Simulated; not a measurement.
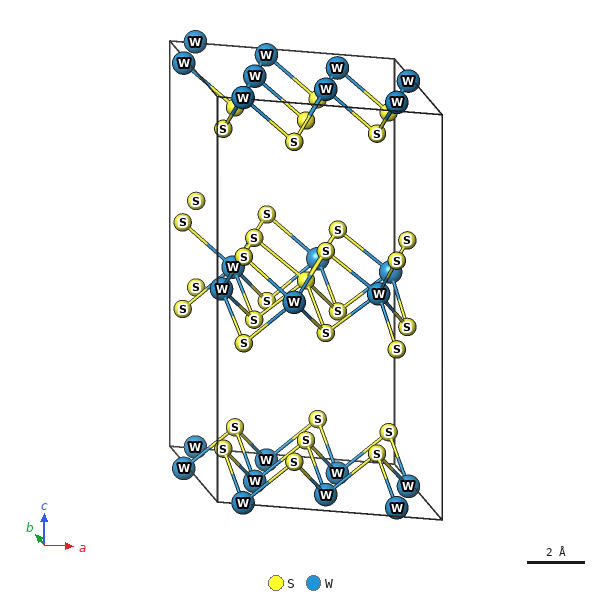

The crystal in a ball-and-stick representation, seen slightly off an axis. The box is the supercell; atoms on or close to its faces, edges and corners are drawn wherever they repeat. The host is WS2, in a cell of 42 sites, and the cell carries a charge of +1.

How does this supercell depart from the perfect host?

Answer. Sulfur on a tungsten site (an antisite). It is bonded to six S in a trigonal prismatic arrangement at about 2.4 Å. Some metal-metal contacts may not be counted.

The numbers come from DFT PBE, scalar-relativistic, plane waves, PAW, using an energy cutoff of 420 eV, a 2×2×2 mesh of k-points, Gaussian smearing of 0.01 eV, collinear spins.

Is the defect magnetic?

Answer. Yes, a net moment of 0.7 μB per cell in this solution, though bands are partly filled on the k-mesh, so it needn't be a moment of the defect.

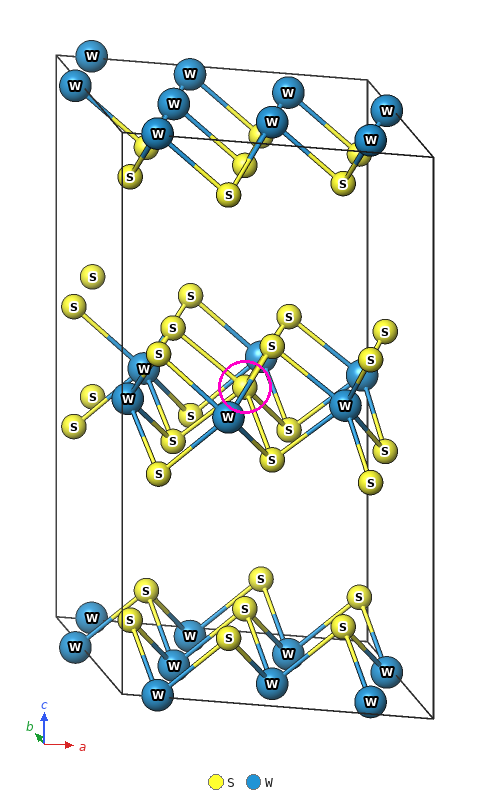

The same cell with a ring at the defect's site.

The atoms were relaxed in the host's cell with DFT PBE, scalar-relativistic, plane waves, PAW.

Cost: a run of the PBE relaxation behind this (42 atoms in its input) took 3.4 min of wall time on 4 threads of Arm Neoverse V1, with a peak memory of 4.1 GiB. Command: `dft run input.yaml --threads 4 --pin off --max-ram 6144MiB --backend cpu --events-out ev --progress --plain --runs-dir out`. The machine was shared, so the time is rough. The program was a development build.
